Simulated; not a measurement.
System: zincblende GaAs, space group F-43m (No. 216), 2 atoms in the primitive cell, relaxed with r2SCAN; unstrained, cubic a = 5.666 Å. The cell is strained along x with the other two lengths held; symmetry fixes the atoms. Points keep the names of the unstrained cell; those that the strain makes unlike carry their directions on the cubic axes x, y, z. Method: r2SCAN, built-in PAW set, no spin polarisation, no spin-orbit coupling, 8×8×8 k mesh, 500 eV cutoff, fixed occupations.

At 0 % the lowest conduction levels at the points plotted lie 0.96 eV (Γ), 1.35 eV (L), 1.78 eV (X [100]) and 1.78 eV (X [010]/[001]) above the valence top at Γ.

**How does each level move from −1.88 % to +1.02 %?**

Γ falls by 0.18 eV, L goes from 1.33 through a maximum of 1.35 eV near 0 % to 1.30 eV, X [100] rises by 0.24 eV and X [010]/[001] goes from 1.71 through a maximum of 1.78 eV near 0 % to 1.75 eV. Unstrained, the X points are equivalent. At −1.88 % the lowest conduction level is 1.58 eV at X [100] and 1.71 eV at X [010]/[001] above the valence top, a splitting of 0.13 eV, or 68 meV for each 1 % of strain on average. The lowest is the one at Γ, over the whole range, so among these points the gap stays direct.

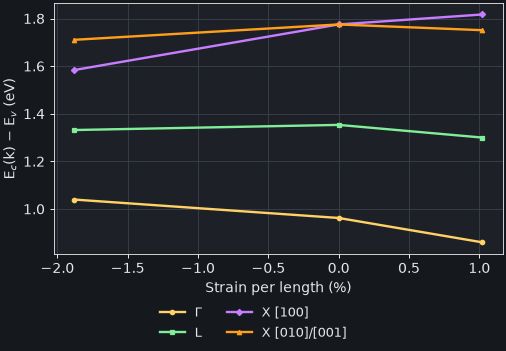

Lowest conduction level at each named k point, counted from the valence-band top at Γ.

```
 strain  Γ (eV)  L (eV)  X [100] (eV)  X [010]/[001] (eV)
−1.88 %    1.04    1.33          1.58                1.71
    0 %    0.96    1.35          1.78                1.78
+1.02 %    0.86    1.30          1.82                1.75
```

The strain splits the threefold valence top at Γ, and levels count from its highest part. Spin-orbit coupling is left out, which matters for As. The PAW data sets were made with another functional. LDA, GGA and most meta-GGA functionals understate gaps.

Run times: 3 timed runs behind this (r2SCAN single point; inputs of 2 atoms) took 2 to 3.3 s of wall time each, on 4 threads of AMD EPYC 9R14 (Zen 4) or Arm Neoverse V1. Launch command: `dft run input.yaml --threads 4 --pin off --max-ram 5529MiB --backend cpu --events-out ev --progress --plain --runs-dir out`. The hosts were shared with other jobs. The program was a development build.
